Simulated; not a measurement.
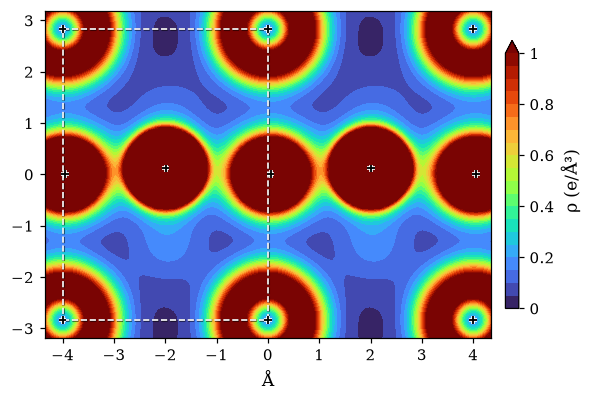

The valence charge density (pseudo) on a plane through atoms (crosses mark nuclei in the plane).

The calculation used Kohn-Sham DFT of a periodic cell, PBEsol, built-in PAW.

Candidates:
A. MgTl, a = 3.65 Å, b = 3.65 Å, c = 3.65 Å, α = 90.00°, β = 90.00°, γ = 90.00°. Space group Pm-3m.
B. NbCo₂, a = 6.77 Å, b = 6.77 Å, c = 6.77 Å, α = 90.00°, β = 90.00°, γ = 90.00°. Space group Fd-3m; computed pressure about −13 GPa in this cell.
C. BaTiO₃, a = 4.00 Å, b = 4.00 Å, c = 4.02 Å, α = 90.00°, β = 90.00°, γ = 90.00°. Space group P1; not relaxed (largest force 1.3 eV/Å); computed pressure about −3 GPa in this cell.

Which system is this?

Answer. Candidate C: BaTiO₃ on the (101) plane of the conventional cell, which holds Ba, Ti and O. Ti–O (1.96 Å): the density is about 0.7 e/Å³ at the midpoint. Ti–O (2.05 Å): ρ at the midpoint is about 0.56 e/Å³.

Time and hardware: 3 timed runs behind this (inputs of 2 to 6 atoms) took 0.92 to 41 s of wall time each, on 2 threads of various Arm Neoverse and Intel Xeon processors. The hosts were shared, and the program was a development build.
